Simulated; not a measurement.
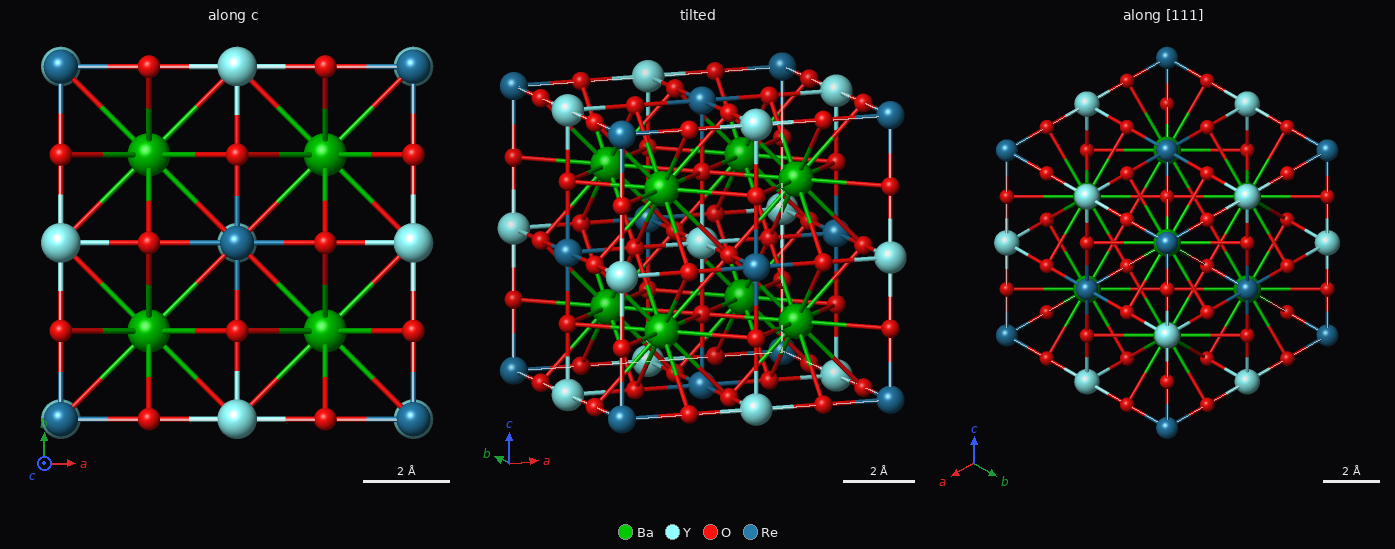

Ball-and-stick drawing of the structure, looking along the c axis, slightly off an axis and along [111]. The frame is the conventional unit cell; atoms at its boundary are shown with their periodic copies.

The composition is Ba2YReO6.

### Which textbook structure type do you recognise?

Double perovskite (elpasolite, K₂NaAlF₆ type).

### What is the coordination of Y?

Six O in an octahedral arrangement at about 2.1 Å.

### What lies around O?

Four Ba, one Y and one Re in a distorted octahedral arrangement (about 2.9 Å to Ba, 2.1 Å to Y, 2.1 Å to Re).

### Does the bonding give isolated units, chains, sheets or a framework?

The bonds build a three-dimensional framework.

The structure is a structure as deposited in the Crystallography Open Database, scaled to 98.7 % of the listed volume; no relaxation was done. A calculation with the program used it as input.

At this level of theory the cell isn't at rest (compressed, at 10 GPa and force components up to 4.6 eV/Å), so its distances can differ from those at equilibrium, the more so the softer the solid.

Time and hardware: the run behind this (10 atoms in its input) took 73 s on one thread (processor not recorded). The program was a development build.
